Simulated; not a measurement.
# What a change does: single-point calculation on HfN

System: HfN (Fm-3m, 2 atoms in the cell).
Method of run A: Kohn-Sham DFT of a periodic cell, PBE, all-electron LAPW, scalar-relativistic, no spin polarisation.

The structure derives from an entry of the Crystallography Open Database. Text and figures count atoms from 1; the logs count them from 0 in places.

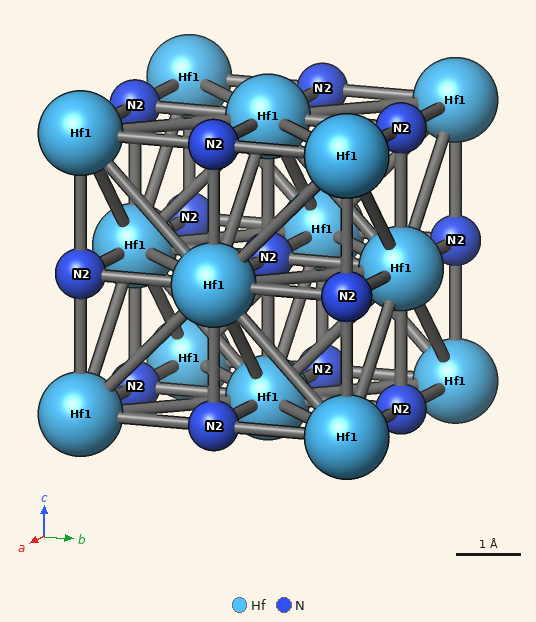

**Figure 1.** The structure (ball-and-stick view of the cell 4 times as large as that of the calculation, set on its symmetry axes, seen slightly off an axis; atoms are numbered from 1 in the order of the input). Near neighbours in the crystal (not all of them lie inside the picture): Hf has 12 Hf at 3.19 Å and 6 N at 2.26 Å; N has 6 Hf at 2.26 Å.

Input, run A:
```yaml
crystal:
  lattice:
    - [0.0, 2.256, 2.256]
    - [2.256, 0.0, 2.256]
    - [2.256, 2.256, 0.0]
  atoms:
    - { symbol: Hf, position: [0.0, 0.0, 0.0] }
    - { symbol: "N", position: [0.5, 0.5, 0.5] }
kpoints:
  mp_grid: { grid: [4, 4, 4] }
scf:
  occupations: { method: fermi_dirac, width: 0.04 }
hamiltonian:
  xc: pbe
  pseudopotentials: { kind: all_electron, lapw: { basis_error: 0.003 } }
output:
  forces: true
  stress: true
  eigenvalues: true
```

Command:
```bash
dft run input.yaml --threads 1 --pin off --max-ram 2560MiB --backend cpu --events-out ev --progress --plain --runs-dir out
```

Hardware: 1 thread of Intel Xeon @ 2.50GHz (Skylake/Cascade Lake), 16 GiB of memory available, shared host.

Output, shortened to warnings, some set-up lines, iterations and results (run A):
```
Basis set: ecut = 301.51501610396923 eV, 283 PW (Γ), exchange–correlation at level 2
Symmetry: 48 space group operations
k-points: 8 of 64
Initial density: superposition of atomic densities (chi_scale 0.1, normalization cell, long waves kept (reshape's long-wave potential 0.00 eV rms))
[...]
SCF iter   1: F=—  HF=-411745.650641 eV  |F-HF|=—  |Δ(HF+E_count)|=         —  Δρ=1.26e-1  dr2=4.66e0  ethr=9.52e-3  ⟨swp⟩=2.0  Hψ=1479  notcnv=0
SCF iter   2: F=—  HF=-411744.692261 eV  |F-HF|=—  |Δ(HF+E_count)|=   9.58e-1  Δρ=7.52e-2  dr2=1.44e0  ethr=9.52e-3  ⟨swp⟩=3.0  Hψ=714  notcnv=0
SCF iter   3: F=—  HF=-411743.698095 eV  |F-HF|=—  |Δ(HF+E_count)|=   9.94e-1  Δρ=1.51e-2  dr2=6.33e-2  ethr=1.29e-4  ⟨swp⟩=2.0  Hψ=1229  notcnv=0
SCF iter   4: F=—  HF=-411743.695103 eV  |F-HF|=—  |Δ(HF+E_count)|=         —  Δρ=1.47e-3  dr2=3.45e-4  ethr=1.29e-4  ⟨swp⟩=2.0  Hψ=747  notcnv=0
SCF iter   5: F=—  HF=-411743.686247 eV  |F-HF|=—  |Δ(HF+E_count)|=   8.86e-3  Δρ=3.28e-3  dr2=3.30e-3  ethr=7.04e-7  ⟨swp⟩=3.0  Hψ=791  notcnv=0
SCF iter   6: F=—  HF=-411743.684780 eV  |F-HF|=—  |Δ(HF+E_count)|=   1.47e-3  Δρ=2.18e-4  dr2=1.01e-5  ethr=7.04e-7  ⟨swp⟩=3.0  Hψ=743  notcnv=0
SCF iter   7: F=—  HF=-411743.684791 eV  |F-HF|=—  |Δ(HF+E_count)|=   1.03e-5  Δρ=3.63e-5  dr2=1.72e-7  ethr=2.05e-8  ⟨swp⟩=2.0  Hψ=713  notcnv=0
SCF iter   8: F=-411743.684791 eV  HF=-411743.684791 eV  |F-HF|=2.97e-9  |Δ(HF+E_count)|=   1.14e-7  Δρ=3.09e-6  dr2=7.52e-10  ethr=3.51e-10  ⟨swp⟩=3.0  Hψ=734  notcnv=0
SCF 1 converged in 8 iterations: F = -411743.684791 eV  dr2 = 7.52e-10
SCF converged after 8 iterations
Free energy (F): -411743.684791 eV
Harris-Foulkes:  -411743.684791 eV  (|F-HF|=2.97e-9)
Internal energy: -411743.678739 eV  (E = F + TS)
E sigma→0 (E₀):  -411743.681765 eV
Entropy (-TS):   -0.006052 eV (-3.026 meV/atom)
Fermi energy:    23.827270 eV
--- Per-component energies (eV) ---
  E_band       = -4387.509966
  E_kinetic    = 457970.786429
  E_xc         = -8605.566509
  E_electrostatic = -861108.898658  (all electrons and nuclei)
  E_smearing   = -0.006052  (= −TS)
  E_closure    = 0.000000  (closes the sum)
  E_atoms      = -411724.663545  (free atoms, spherical and without spin; not in F)
  Σ components = -411743.684791   (vs F -411743.684791, Δ=0.00e0)
  Basis errors (estimates in eV, not in F): energy 9.8e-4 per atom: plane waves 8.6e-4 (4.8e-4 summed), levels above the bands 4.0e-105, relativity 6.2e-8, radial functions 1.3e-4, core shells 4.6e-7; eigenvalues (radial functions only) 1.1e-5; not estimated: angular momenta, meshes, grids; target …
--- Forces (eV/Å), atoms counted from 1 ---
  atom   1  Hf    -0.00000000     0.00000000    -0.00000000
  atom   2  N      0.00000000    -0.00000000    -0.00000000
  max |Σ_I F_I| component: 5.92e-31 eV/Å
--- Stress (GPa, compression-positive) ---
        6.967793      -0.000000       0.000000
       -0.000000       6.967793       0.000000
        0.000000       0.000000       6.967793
  P = ⅓ Tr σ = 6.9678 GPa (69.678 kbar)
```

For run B the input was changed thus:
```diff
-  mp_grid: { grid: [4, 4, 4] }
+  mp_grid: { grid: [6, 6, 6] }
-  occupations: { method: fermi_dirac, width: 0.04 }
+  occupations: { method: fermi_dirac, width: 0.02 }
```

What does this change do to the results?

The energy of run B (smearing taken to zero) is 22.0 meV per atom lower, the joint effect of these numerical settings. The pressure goes from 6.97 to 6.51 GPa. The number of SCF iterations is the same. The irreducible k-points go from 8 to 16.

Output, shortened to warnings, some set-up lines, iterations and results (run B):
```
Basis set: ecut = 301.51501610396923 eV, 283 PW (Γ), exchange–correlation at level 2
Symmetry: 48 space group operations
k-points: 16 of 216
Initial density: superposition of atomic densities (chi_scale 0.1, normalization cell, long waves kept (reshape's long-wave potential 0.00 eV rms))
[...]
SCF iter   1: F=—  HF=-411745.686831 eV  |F-HF|=—  |Δ(HF+E_count)|=         —  Δρ=1.25e-1  dr2=4.64e0  ethr=9.47e-3  ⟨swp⟩=2.0  Hψ=2948  notcnv=0
SCF iter   2: F=—  HF=-411744.691070 eV  |F-HF|=—  |Δ(HF+E_count)|=   9.96e-1  Δρ=7.27e-2  dr2=1.34e0  ethr=9.47e-3  ⟨swp⟩=3.0  Hψ=1439  notcnv=0
SCF iter   3: F=—  HF=-411743.738104 eV  |F-HF|=—  |Δ(HF+E_count)|=   9.53e-1  Δρ=1.45e-2  dr2=5.76e-2  ethr=1.17e-4  ⟨swp⟩=2.0  Hψ=2505  notcnv=0
SCF iter   4: F=—  HF=-411743.735153 eV  |F-HF|=—  |Δ(HF+E_count)|=         —  Δρ=1.58e-3  dr2=4.46e-4  ethr=1.17e-4  ⟨swp⟩=2.0  Hψ=1515  notcnv=0
SCF iter   5: F=—  HF=-411743.727113 eV  |F-HF|=—  |Δ(HF+E_count)|=   8.04e-3  Δρ=2.64e-3  dr2=2.14e-3  ethr=9.10e-7  ⟨swp⟩=3.0  Hψ=1551  notcnv=0
SCF iter   6: F=—  HF=-411743.726099 eV  |F-HF|=—  |Δ(HF+E_count)|=   1.01e-3  Δρ=2.52e-4  dr2=1.60e-5  ethr=9.10e-7  ⟨swp⟩=2.8  Hψ=1463  notcnv=0
SCF iter   7: F=—  HF=-411743.726104 eV  |F-HF|=—  |Δ(HF+E_count)|=   4.68e-6  Δρ=2.89e-5  dr2=5.64e-8  ethr=3.26e-8  ⟨swp⟩=2.0  Hψ=1430  notcnv=0
SCF iter   8: F=-411743.726104 eV  HF=-411743.726104 eV  |F-HF|=2.39e-9  |Δ(HF+E_count)|=   2.03e-7  Δρ=3.04e-6  dr2=6.73e-10  ethr=1.15e-10  ⟨swp⟩=3.0  Hψ=1505  notcnv=0
SCF 1 converged in 8 iterations: F = -411743.726104 eV  dr2 = 6.73e-10
SCF converged after 8 iterations
Free energy (F): -411743.726104 eV
Harris-Foulkes:  -411743.726104 eV  (|F-HF|=2.39e-9)
Internal energy: -411743.725271 eV  (E = F + TS)
E sigma→0 (E₀):  -411743.725687 eV
Entropy (-TS):   -0.000833 eV (-0.417 meV/atom)
Fermi energy:    24.484762 eV
--- Per-component energies (eV) ---
  E_band       = -4387.070572
  E_kinetic    = 457970.598496
  E_xc         = -8605.585211
  E_electrostatic = -861108.738555  (all electrons and nuclei)
  E_smearing   = -0.000833  (= −TS)
  E_closure    = 0.000000  (closes the sum)
  E_atoms      = -411724.663545  (free atoms, spherical and without spin; not in F)
  Σ components = -411743.726104   (vs F -411743.726104, Δ=0.00e0)
  Basis errors (estimates in eV, not in F): energy 1.0e-3 per atom: plane waves 8.9e-4 (5.0e-4 summed), levels above the bands 1.2e-195, relativity 6.1e-8, radial functions 1.3e-4, core shells 4.6e-7; eigenvalues (radial functions only) 1.2e-5; not estimated: angular momenta, meshes, grids; target …
--- Forces (eV/Å), atoms counted from 1 ---
  atom   1  Hf    -0.00000000     0.00000000     0.00000000
  atom   2  N      0.00000000    -0.00000000     0.00000000
  max |Σ_I F_I| component: 1.46e-30 eV/Å
--- Stress (GPa, compression-positive) ---
        6.507803      -0.000000       0.000000
       -0.000000       6.507803      -0.000000
        0.000000      -0.000000       6.507803
  P = ⅓ Tr σ = 6.5078 GPa (65.078 kbar)
```

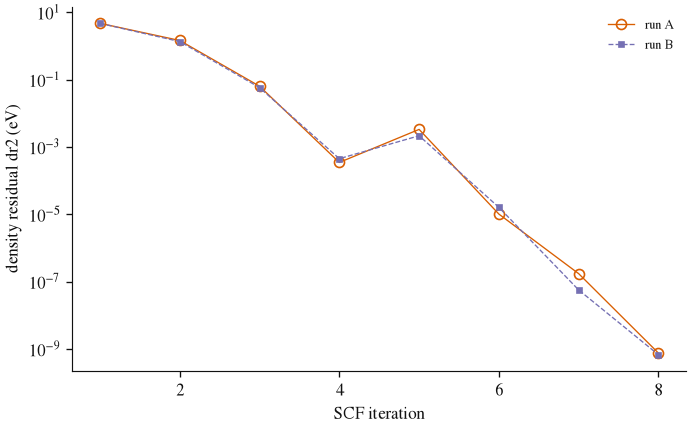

**Figure 2.** Convergence of the two runs: density residual dr2 against the SCF iteration. Run A takes 8 iterations in all, and run B takes 8.

The two runs side by side:

```csv
quantity,run A,run B
outcome,converged,converged
free energy per atom (eV),−205871.8424,−205871.8631
"energy per atom, smearing taken to zero (eV)",−205871.8409,−205871.8628
gap on the mesh (eV),0.00,0.00
pressure (GPa),6.97,6.51
largest force (eV/Å),0.000,0.000
SCF iterations,8,8
irreducible k-points,8,16
plane waves at Γ,283,283
```

For both runs: Spin–orbit coupling is left out, which matters for Hf. The cell holds an odd number of electrons but the run has no spin polarisation. For run A: The k-point mesh may be coarse for a cell of this size, so the results may not be converged. For run B: The cell is under a pressure of 6.5 GPa at this level, so it is not at its volume of zero pressure.

Of two timed runs behind this (PBE single point; inputs of 2 atoms), the shorter took 2.2 s of wall time and the longer 3.1 s, on one thread of Intel Xeon 6975P-C (Granite Rapids) or Intel Xeon Platinum 8259CL (Skylake/Cascade Lake). The machines were shared, so the times are rough. The program was a development build.
